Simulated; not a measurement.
## Run report: InGa23N24 (charge −1), geometry relaxation (part 1 of 3)

- system: InGa23N24 (defect cell, 48 atoms in the cell, total charge −1)
- method: DFT PBE, scalar-relativistic, plane waves, PAW, spin-polarised

The structure derives from a Materials Project entry. It belongs to a series of runs on one base structure; here: In on a Ga site (b), charge -1, atoms relaxed at the host's cell.

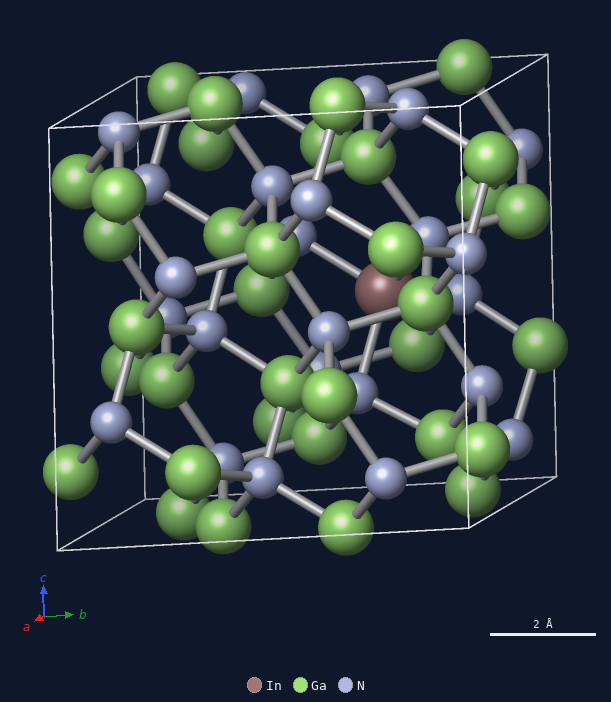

Figure 1. The structure as given in the input (ball-and-stick view of the cell of the calculation, seen slightly off an axis). Near neighbours in the crystal (not all of them lie inside the picture): In has 4 N at 2.12 to 2.13 Å; Ga has 4 N at 1.94 to 1.99 Å; N has 3 Ga at 1.94 to 1.95 Å and 1 In at 2.12 to 2.13 Å; N has 4 Ga at 1.95 to 1.99 Å.

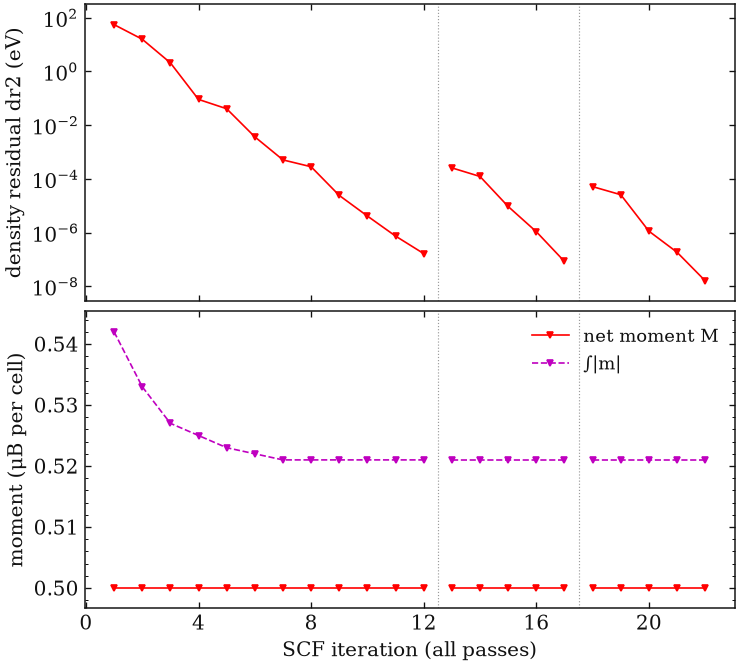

Figure 2. Convergence of the self-consistent field: density residual dr2 and magnetic moment against the SCF iteration. The dotted lines part the SCF passes of the relaxation: geometry steps, rejected trials and re-solves on a re-selected basis. The passes take 12, 5 and 5 iterations. The net moment stays at 0.5 μB per cell.

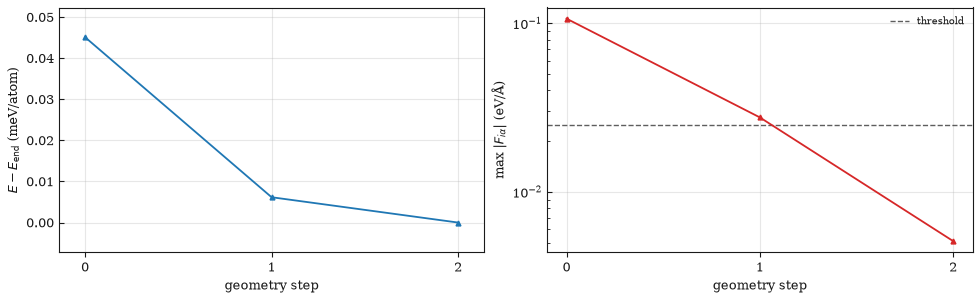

Figure 3. Progress of the relaxation, step by step (the first geometry is step 0 here and step 1 in the log). The largest move is that of N25, 0.008 Å. By element the largest moves are N 0.008 Å, In 0.003 Å, Ga 0.003 Å. The lattice vectors keep their values. Among the contacts that change: In1–N37 2.123 → 2.130 Å, In1–N25 2.129 → 2.135 Å. After 2 geometry steps the energy has fallen by next to nothing (0.0 meV per atom). Largest force component: 0.11 eV/Å at the start, 0.0051 eV/Å at the end. (Atoms are counted from 1 in the order of the input.)

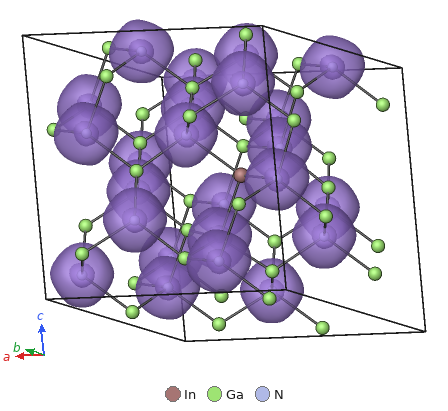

Figure 4. Isosurface of the ELF at 0.6 (purple), seen at an oblique angle. Only the valence region is drawn (cores and ρ < 0.01 e/Å³ removed). Sticks mark near contacts. The outline is the calculation cell. Values along some short contacts: Ga–N (1.94 Å): the ELF is about 0.45 at the midpoint. In–N (2.13 Å): the ELF is about 0.25 at the midpoint; no shared pair; the contact is polar. The plotted fields are those of the smooth pseudo-waves, so they aren't physical inside the PAW spheres.

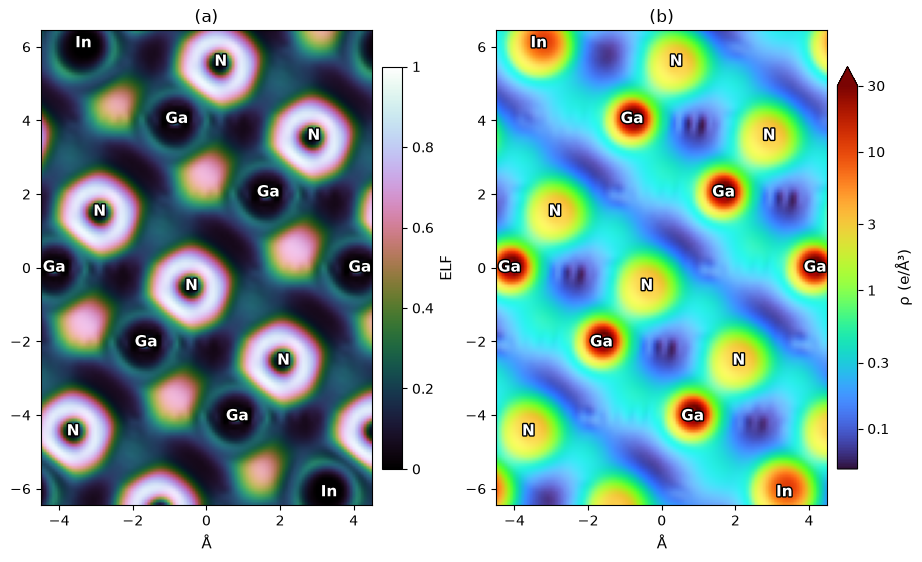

Figure 5. (a) electron localisation function; (b) valence electron density on the (011̄) plane of the calculation cell. Atoms in the plane: In, Ga and N. Ga–N (1.97 Å): ρ is about 0.71 e/Å³ halfway; the ELF is about 0.45 at the midpoint. Ga–N (1.98 Å): ρ at the midpoint is about 0.7 e/Å³; the ELF is about 0.45 at the midpoint. Away from the nuclei the density in this plane falls to 0.05 e/Å³ at its lowest.

The input that produced these results follows, with the program's output.

Input file:
```yaml
crystal:
  lattice:
    - [-3.2183708174, 5.5743817732, 5.2431684262]
    - [-3.2183708173, -5.5743817732, 5.2431684262]
    - [6.4367416346, 1.0e-10, 5.2431684262]
  atoms:
    - { symbol: In, position: [0.332411895, 0.6657452283, 0.4990785616], spin: 0.2 }
    - { symbol: Ga, position: [0.6689476297, 0.4976789123, 0.3301027142] }
    - { symbol: Ga, position: [0.9968884978, 0.8359452654, 0.6679174792] }
    - { symbol: Ga, position: [0.164345579, 0.4967693809, 0.8356142964] }
    - { symbol: Ga, position: [0.5026119321, 0.8345841459, 0.1635551645] }
    - { symbol: Ga, position: [0.1634360476, 1.002280963, 0.3310122456] }
    - { symbol: Ga, position: [0.5012508125, 0.3302218311, 0.6692785988] }
    - { symbol: Ga, position: [0.8339772001, 0.6663601741, 0.9987334769] }
    - { symbol: Ga, position: [0.8320668102, 0.1673105334, 0.4996935075] }
    - { symbol: Ga, position: [0.3330268408, 0.1654001435, 1.0006438668] }
    - { symbol: Ga, position: [0.6665196064, 0.9998529398, 0.8331862731] }
    - { symbol: Ga, position: [1.0003626706, 0.3336960039, 0.1670293373] }
    - { symbol: Ga, position: [0.6697392025, 0.8352888488, 0.5005128533] }
    - { symbol: Ga, position: [0.9954193016, 0.6670233448, 0.3311646545] }
    - { symbol: Ga, position: [0.3338461866, 1.0030725359, 0.6686221822] }
    - { symbol: Ga, position: [0.5019555155, 0.6671795199, 0.8364058692] }
    - { symbol: Ga, position: [0.8331097156, 1.0004616609, 0.1659490676] }
    - { symbol: Ga, position: [0.4992379039, 0.1659951412, 0.3334266807] }
    - { symbol: Ga, position: [0.8326618079, 0.5000933474, 0.6659045706] }
    - { symbol: Ga, position: [0.166760014, 0.8325712373, 0.9993284746] }
    - { symbol: Ga, position: [0.1644979878, 0.3287526349, 0.5003566782] }
    - { symbol: Ga, position: [0.6671283276, 0.3326157343, 0.9997763822] }
    - { symbol: Ga, position: [0.999282401, 0.1664430489, 0.8337949942] }
    - { symbol: Ga, position: [0.3336900115, 0.4978313211, 0.1620859683] }
    - { symbol: "N", position: [0.4677918104, 0.8011251437, 0.6344584771], spin: 0.2 }
    - { symbol: "N", position: [0.7896237244, 0.6246405621, 0.4583226674] }
    - { symbol: "N", position: [0.1258007207, 0.9592119104, 0.7921491173] }
    - { symbol: "N", position: [0.2913072287, 0.624989334, 0.956290391] }
    - { symbol: "N", position: [0.6258785771, 0.9588157839, 0.2924673874] }
    - { symbol: "N", position: [0.2916560007, 0.1229570577, 0.4579738954] }
    - { symbol: "N", position: [0.6254824506, 0.459134054, 0.7925452437] }
    - { symbol: "N", position: [0.9583314893, 0.7925711768, 0.1234924943] }
    - { symbol: "N", position: [0.9568258276, 0.2916648226, 0.6259045101] }
    - { symbol: "N", position: [0.4592378434, 0.2901591609, 0.1249981559] }
    - { symbol: "N", position: [0.7919719402, 0.1253052736, 0.9586386069] }
    - { symbol: "N", position: [0.1265881364, 0.4599214697, 0.2932548031] }
    - { symbol: "N", position: [0.4682358187, 0.6219650276, 0.2748880749], spin: 0.2 }
    - { symbol: "N", position: [0.7947057749, 0.4580803744, 0.1233378508] }
    - { symbol: "N", position: [0.1082214082, 0.801569152, 0.4552983609], spin: 0.2 }
    - { symbol: "N", position: [0.2886316942, 0.4415547415, 0.6349024854], spin: 0.2 }
    - { symbol: "N", position: [0.6284082234, 0.7930652313, 0.9583667055] }
    - { symbol: "N", position: [0.2922273424, 0.9573997807, 0.1256501486] }
    - { symbol: "N", position: [0.6240664474, 0.2923168153, 0.4588940091] }
    - { symbol: "N", position: [0.958983482, 0.6255606758, 0.7907331141] }
    - { symbol: "N", position: [0.9566711841, 0.1280391082, 0.2914137078] }
    - { symbol: "N", position: [0.459731898, 0.1250333722, 0.79507489] }
    - { symbol: "N", position: [0.7917000389, 0.9617415567, 0.6263985647] }
    - { symbol: "N", position: [0.1247470411, 0.2900045175, 0.9613724416] }
  host:
    lattice:
      - [3.2183708173, 0.0, 0.0]
      - [-1.6091854087, 2.7871908866, 0.0]
      - [0.0, 0.0, 5.2431684262]
    atoms:
      - { symbol: Ga, position: [0.6666666667, 0.3333333333, 0.4991348648] }
      - { symbol: Ga, position: [0.3333333333, 0.6666666667, 0.9991348648] }
      - { symbol: "N", position: [0.6666666667, 0.3333333333, 0.8758651352] }
      - { symbol: "N", position: [0.3333333333, 0.6666666667, 0.3758651352] }
total_charge: -1
basis:
  ecutwfc: 420
  xc_grid: 2
kpoints:
  mp_grid: { grid: [2, 2, 2], shift: [0.5, 0.5, 0.5] }
hamiltonian:
  xc: pbe
scf:
  occupations: { method: gaussian, width: 0.01 }
output:
  forces: true
  stress: false
  eigenvalues: true
  populations: true
  charged_corrections:
    defect_position: [0.33304495, 0.66637829, 0.49971162]
    epsilon: [[10.4928, 0.0, 0.0], [0.0, 10.4928, 0.0], [0.0, 0.0, 11.6882]]
  write_density: true
  write_potential: true
  elf: true
  volumetric_format: npy
magnetization:
  spin_polarized: true
relax:
  adjacent_minimum: "off"
  f_tol: 0.025
  max_steps: 45
```

Command:
```bash
dft run input.yaml --threads 4 --pin off --max-ram 6144MiB --backend cpu --events-out ev --progress --plain --runs-dir out
```

What the program printed:
```
Engine: dft, aarch64-unknown-linux-gnu
Pseudopotentials: kind: paw
Pseudopotential: In, paw, valence charge 13, recommended cutoff 420 eV (normal), In.paw
Pseudopotential: Ga, paw, valence charge 13, recommended cutoff 420 eV (normal), Ga.paw
Pseudopotential: N, paw, valence charge 5, recommended cutoff 420 eV (normal), N.paw
Functional definition: PBE
  parameter kappa = 0.804
  parameter beta = 0.06672455060314922
  exchange = pbe_x(kappa = kappa, mu = beta*pi^2/3)
  correlation = pbe_c(beta = beta)
Crystal: 48 atoms, lattice volume = 564.388 Å³
Basis set: ecut = 420 eV, 11057 PW (Γ), exchange–correlation on 120×120×120 points (8 copies of the dense FFT grid, shifted against one another)
Bands: 265, of which v1, the nominal top of the filled ones, is band 217 counted from 1 (216 counted from 0)
Symmetry: 3 space group operations
Space group: R3 (ITA 146), of the structure as read, at distance tolerance 8.3e-5 Å
Magnetic group: BNS 146.10 (UNI 1240), of the structure as read, at distance tolerance 8.3e-5 Å
k-points: 2 of 8 (time reversal used)
Non-local potential: In, projectors of the file, l = 0: 2, l = 1: 2, l = 2: 2, l = 3: 2
Non-local potential: Ga, projectors of the file, l = 0: 2, l = 1: 2, l = 2: 3, l = 3: 1
Non-local potential: N, projectors of the file, l = 0: 2, l = 1: 2, l = 2: 1
PAW form: soft (Blöchl's): semilocal exchange-correlation on the pseudo side does not see the compensation charge
PAW one-centre angular grid: In, 590 points (default); XC on 64 Gauss nodes
PAW one-centre angular grid: Ga, 590 points (default); XC on 64 Gauss nodes
PAW one-centre angular grid: N, 110 points (default); XC on 64 Gauss nodes
Initial density: superposition of atomic densities (chi_scale 0.1, normalization cell, long waves kept (reshape's long-wave potential 0.06 eV rms))
Starting moments: Σ|m| = 1 μB on 5 of 48 sites
Initial wavefunctions: pseudopotential atomic-orbital guess
Functional: x = pbe(κ = 0.804, μ = 0.2195149727645171), c = pbe(β = 0.06672455060314922)
SCF iter   1: F=—  HF=-101845.362591 eV  |F-HF|=—  |Δ(HF+E_count)|=         —  Δρ=4.94e-2 (↑4.77e-2 ↓4.94e-2)  dr2=5.56e1  dr2_m=7.49e-2  M=0.500 μB ∫|m|=0.542 μB  β_m=0.30  ethr=3.10e-3  ⟨swp⟩=6.0  Hψ=3583  notcnv=0
preconditioner: auto → Resta (q_TF=auto, 2.610 Å⁻¹)  ε∞=4.9  [insulator: Δε(μ)=0.037 eV  Ē_g=16.489 eV  σ=0.010 eV  W_gap=0.67  n_scr=166 (ndim 8)  ℏωp=32.5 eV  f_vac=0.000  D(μ)=38.57/eV (n_scr^D=412)  ε∞_Penn≈4.9]
spin=Collinear: Resta preconditioning applied to the charge; magnetization (m = ρ↑ − ρ↓) channel mixes plain (no charge-response kernel on spin).
SCF iter   2: F=—  HF=-101834.423166 eV  |F-HF|=—  |Δ(HF+E_count)|=    1.09e1  Δρ=2.80e-2 (↑2.69e-2 ↓2.80e-2)  dr2=1.59e1  dr2_m=4.00e-2  M=0.500 μB ∫|m|=0.533 μB  β_m=0.30  ethr=3.10e-3  ⟨swp⟩=2.0  Hψ=1494  notcnv=0  defer=168
SCF iter   3: F=—  HF=-101831.084092 eV  |F-HF|=—  |Δ(HF+E_count)|=    3.34e0  Δρ=1.37e-2 (↑1.35e-2 ↓1.37e-2)  dr2=2.10e0  dr2_m=2.22e-2  M=0.500 μB ∫|m|=0.527 μB  β_m=0.30  ethr=3.10e-3  ⟨swp⟩=2.5  Hψ=1774  notcnv=0  defer=168
SCF iter   4: F=—  HF=-101830.864959 eV  |F-HF|=—  |Δ(HF+E_count)|=   2.19e-1  Δρ=2.78e-3 (↑2.77e-3 ↓2.78e-3)  dr2=9.11e-2  dr2_m=1.22e-2  M=0.500 μB ∫|m|=0.525 μB  β_m=0.30  ethr=4.84e-4  ⟨swp⟩=2.0  Hψ=1239  notcnv=0  defer=174
SCF iter   5: F=—  HF=-101830.889762 eV  |F-HF|=—  |Δ(HF+E_count)|=   2.48e-2  Δρ=2.24e-3 (↑2.24e-3 ↓2.16e-3)  dr2=4.09e-2  dr2_m=6.86e-3  M=0.500 μB ∫|m|=0.523 μB  β_m=0.30  ethr=2.10e-5  ⟨swp⟩=3.0  Hψ=1771  notcnv=0  defer=174
SCF iter   6: F=—  HF=-101830.925820 eV  |F-HF|=—  |Δ(HF+E_count)|=   3.61e-2  Δρ=1.02e-3 (↑1.02e-3 ↓9.52e-4)  dr2=3.68e-3  dr2_m=3.90e-3  M=0.500 μB ∫|m|=0.522 μB  β_m=0.30  ethr=9.45e-6  ⟨swp⟩=2.0  Hψ=1772  notcnv=0  defer=174
SCF iter   7: F=—  HF=-101830.927451 eV  |F-HF|=—  |Δ(HF+E_count)|=   1.63e-3  Δρ=6.99e-4 (↑6.78e-4 ↓6.99e-4)  dr2=5.09e-4  dr2_m=2.25e-3  M=0.500 μB ∫|m|=0.521 μB  β_m=0.30  ethr=8.49e-7  ⟨swp⟩=2.0  Hψ=1772  notcnv=0  defer=174
Mixer restart at iter 7: flushing history
spin-set hold released at iteration 7 (site moments contracting): the magnetisation degrees of freedom join the quasi-Newton model from the next iteration; the mixer history was flushed
SCF iter   8: F=—  HF=-101830.928324 eV  |F-HF|=—  |Δ(HF+E_count)|=   8.73e-4  Δρ=5.34e-4 (↑5.17e-4 ↓5.34e-4)  dr2=2.83e-4  dr2_m=1.32e-3  M=0.500 μB ∫|m|=0.521 μB  β_m=0.65  ethr=1.18e-7  ⟨swp⟩=2.0  Hψ=1277  notcnv=0  defer=174
SCF iter   9: F=—  HF=-101830.929706 eV  |F-HF|=—  |Δ(HF+E_count)|=   1.38e-3  Δρ=7.61e-5 (↑7.61e-5 ↓5.43e-5)  dr2=2.42e-5  dr2_m=1.62e-5  M=0.500 μB ∫|m|=0.521 μB  β_m=0.67  ethr=6.54e-8  ⟨swp⟩=2.5  Hψ=1769  notcnv=0  defer=174
SCF iter  10: F=—  HF=-101830.929726 eV  |F-HF|=—  |Δ(HF+E_count)|=   2.05e-5  Δρ=2.95e-5 (↑1.92e-5 ↓2.95e-5)  dr2=4.13e-6  dr2_m=2.40e-6  M=0.500 μB ∫|m|=0.521 μB  β_m=0.70  ethr=3.61e-9  ⟨swp⟩=17.0  Hψ=10527  notcnv=0
SCF iter  11: F=—  HF=-101830.929730 eV  |F-HF|=—  |Δ(HF+E_count)|=   4.32e-6  Δρ=7.47e-6 (↑7.47e-6 ↓7.25e-6)  dr2=7.41e-7  dr2_m=1.31e-7  M=0.500 μB ∫|m|=0.521 μB  β_m=0.75  ethr=9.53e-10  ⟨swp⟩=9.2  Hψ=8682  notcnv=0
SCF iter  12: F=-101830.929731 eV  HF=-101830.929731 eV  |F-HF|=2.13e-8  |Δ(HF+E_count)|=   7.87e-7  Δρ=2.68e-6 (↑2.58e-6 ↓2.68e-6)  dr2=1.65e-7  dr2_m=1.51e-9  M=0.500 μB ∫|m|=0.521 μB  ethr=1.71e-10  ⟨swp⟩=7.8  Hψ=5754  notcnv=0
SCF 1 converged in 12 iterations: F = -101830.929731 eV  dr2 = 1.65e-7
  greatest PAW one-centre occupation: 0.995 electrons in one spin orbital (limit 2), on the Ga atom at site 4 (counted from 0), in its partial waves of l = 2
relax step   1: F+E_penalty+E_count = -101830.92973127 eV  Δ(F+E_penalty+E_count) = +0.000e0 eV  max|allowed force component| = 1.066e-1 eV/Å  Δτ_max = 0.0000 Å  (12 SCF iters, dr2 threshold 1.56e-5 eV, accepted)
Initial density: handed on by an earlier stage of this run
Starting moments: Σ|m| = 1 μB on 5 of 48 sites; this step starts from the density that it was given
Initial wavefunctions: those handed on with the density
iter 1 solved again at ethr=5.66e-8 eV; its pass at ethr=3.10e-3 eV (dr2=2.45e-4 eV) is discarded
SCF iter   1: F=—  HF=-101830.931645 eV  |F-HF|=—  |Δ(HF+E_count)|=         —  Δρ=1.59e-4 (↑1.40e-4 ↓1.59e-4)  dr2=2.57e-4  dr2_m=7.65e-6  M=0.500 μB ∫|m|=0.521 μB  β_m=0.30  ethr=5.66e-8  ⟨swp⟩=2.0  Hψ=3037  notcnv=0  defer=174
preconditioner: auto → Resta (q_TF=auto, 2.610 Å⁻¹)  ε∞=4.9  [insulator: Δε(μ)=0.031 eV  Ē_g=16.425 eV  σ=0.010 eV  W_gap=0.67  n_scr=166 (ndim 8)  ℏωp=32.5 eV  f_vac=0.007  D(μ)=38.59/eV (n_scr^D=412)  ε∞_Penn≈4.9]
spin=Collinear: Resta preconditioning applied to the charge; magnetization (m = ρ↑ − ρ↓) channel mixes plain (no charge-response kernel on spin).
SCF iter   2: F=—  HF=-101830.931618 eV  |F-HF|=—  |Δ(HF+E_count)|=   2.66e-5  Δρ=1.11e-4 (↑9.97e-5 ↓1.11e-4)  dr2=1.23e-4  dr2_m=4.48e-6  M=0.500 μB ∫|m|=0.521 μB  β_m=0.62  ethr=5.66e-8  ⟨swp⟩=1.8  Hψ=893  notcnv=0  defer=174
SCF iter   3: F=—  HF=-101830.931602 eV  |F-HF|=—  |Δ(HF+E_count)|=   1.63e-5  Δρ=2.26e-5 (↑2.24e-5 ↓2.26e-5)  dr2=9.38e-6  dr2_m=1.86e-7  M=0.500 μB ∫|m|=0.521 μB  β_m=0.61  ethr=2.85e-8  ⟨swp⟩=2.0  Hψ=1504  notcnv=0  defer=174
SCF iter   4: F=—  HF=-101830.931601 eV  |F-HF|=—  |Δ(HF+E_count)|=   7.12e-7  Δρ=7.44e-6 (↑7.44e-6 ↓6.18e-6)  dr2=1.08e-6  dr2_m=1.20e-8  M=0.500 μB ∫|m|=0.521 μB  β_m=0.81  ethr=2.17e-9  ⟨swp⟩=2.0  Hψ=1745  notcnv=0  defer=174
SCF iter   5: F=-101830.931601 eV  HF=-101830.931601 eV  |F-HF|=4.96e-8  |Δ(HF+E_count)|=   6.81e-8  Δρ=1.81e-6 (↑1.79e-6 ↓1.81e-6)  dr2=8.41e-8  dr2_m=6.45e-11  M=0.500 μB ∫|m|=0.521 μB  ethr=1.64e-10  ⟨swp⟩=12.5  Hψ=6915  notcnv=0
SCF 2 converged in 5 iterations: F = -101830.931601 eV  dr2 = 8.41e-8
  greatest PAW one-centre occupation: 0.995 electrons in one spin orbital (limit 2), on the Ga atom at site 3 (counted from 0), in its partial waves of l = 2
relax step   2: F+E_penalty+E_count = -101830.93160111 eV  Δ(F+E_penalty+E_count) = -1.870e-3 eV  max|allowed force component| = 2.765e-2 eV/Å  Δτ_max = 0.0062 Å  (5 SCF iters, dr2 threshold 7.10e-7 eV, accepted)
```

Time and hardware: a run of the PBE relaxation behind this (48 atoms in its input) took 2.7 min (wall time) on 4 threads of Arm Neoverse V1, with a peak memory of 3 GiB. The machine was shared with other jobs. The program was a development build.
